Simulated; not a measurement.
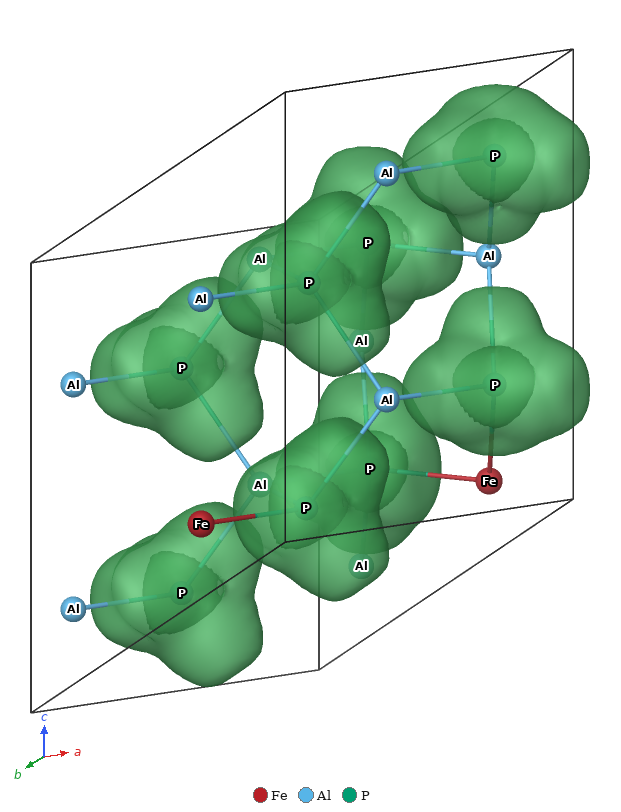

Figure 1: Al₇FeP₈ (cell with a defect). Isosurface of the ELF at 0.7 (green), seen at an oblique angle. Core shells and regions of very low density are left out. Sticks mark near contacts.

Spin-polarised.

Method: DFT PBE, scalar-relativistic, plane waves, PAW.

In a PAW calculation such maps are meaningful between the atoms, not at the nuclei.

Input

```
crystal:
  lattice:
    - [0.0, 0.0, 6.3808424444]
    - [3.887622419, -6.7335595501, 0.0]
    - [3.8876224188, 6.7335595502, 0.0]
  atoms:
    - { symbol: Fe, position: [4.68392e-05, 0.3333333333, 0.1666666667], spin: 4.0 }
    - { symbol: Al, position: [4.68392e-05, 0.8333333333, 0.1666666667] }
    - { symbol: Al, position: [4.68392e-05, 0.3333333333, 0.6666666667] }
    - { symbol: Al, position: [4.68392e-05, 0.8333333333, 0.6666666667] }
    - { symbol: Al, position: [0.5000468392, 0.6666666667, 0.3333333333] }
    - { symbol: Al, position: [0.5000468392, 0.1666666667, 0.3333333333] }
    - { symbol: Al, position: [0.5000468392, 0.6666666667, 0.8333333333] }
    - { symbol: Al, position: [0.5000468392, 0.1666666667, 0.8333333333] }
    - { symbol: P, position: [0.3749531608, 0.3333333333, 0.1666666667] }
    - { symbol: P, position: [0.3749531608, 0.8333333333, 0.1666666667] }
    - { symbol: P, position: [0.3749531608, 0.3333333333, 0.6666666667] }
    - { symbol: P, position: [0.3749531608, 0.8333333333, 0.6666666667] }
    - { symbol: P, position: [0.8749531608, 0.6666666667, 0.3333333333] }
    - { symbol: P, position: [0.8749531608, 0.1666666667, 0.3333333333] }
    - { symbol: P, position: [0.8749531608, 0.6666666667, 0.8333333333] }
    - { symbol: P, position: [0.8749531608, 0.1666666667, 0.8333333333] }
  host:
    lattice:
      - [3.8876224189, 0.0, 0.0]
      - [-1.9438112095, 3.3667797751, 0.0]
      - [0.0, 0.0, 6.3808424444]
    atoms:
      - { symbol: Al, position: [0.3333333333, 0.6666666667, 4.68392e-05] }
      - { symbol: Al, position: [0.6666666667, 0.3333333333, 0.5000468392] }
      - { symbol: P, position: [0.3333333333, 0.6666666667, 0.3749531608] }
      - { symbol: P, position: [0.6666666667, 0.3333333333, 0.8749531608] }
basis:
  ecutwfc: 420
  xc_grid: 2
kpoints:
  mp_grid: { grid: [2, 2, 2], shift: [0.0, 0.0, 0.0] }
hamiltonian:
  xc: pbe
scf:
  occupations: { method: gaussian, width: 0.01 }
output:
  forces: true
  stress: false
  eigenvalues: true
  populations: true
  charged_corrections:
    defect_position: [4.684e-05, 0.33333333, 0.16666667]
    epsilon: [[10.2174, 0.0, 0.0], [0.0, 10.2174, 0.0], [0.0, 0.0, 10.9919]]
  write_density: true
  write_potential: true
  elf: true
  volumetric_format: npy
magnetization:
  spin_polarized: true
relax:
  adjacent_minimum: "off"
  f_tol: 0.025
  max_steps: 45
```

Command:

```sh
dft run input.yaml --threads 4 --pin off --max-ram 8192MiB --backend cpu --events-out ev --progress --plain --runs-dir out
```

The fields are those of the relaxed geometry.

**Describe the localisation domains.**

At this value the surface marks out eight regions on P in which the atom's valence shell and bonds are merged, counted in one cell of 16 atoms. Any copies at cell faces, edges or corners count once. Along the contacts the grid gives the following. Fe–P (2.33 Å): the ELF peaks at about 0.90 in the valence shell of P, 0.8 Å from its nucleus, and is about 0.60 at the midpoint. Al–P (2.38 Å): the ELF peaks at about 0.95 between the atoms.

Cost: the PBE relaxation behind this (16 atoms in its input) needed 25 s on 4 threads of Arm Neoverse N1, with a peak memory of 0.8 GiB. The machine was shared, and the program was a development build.
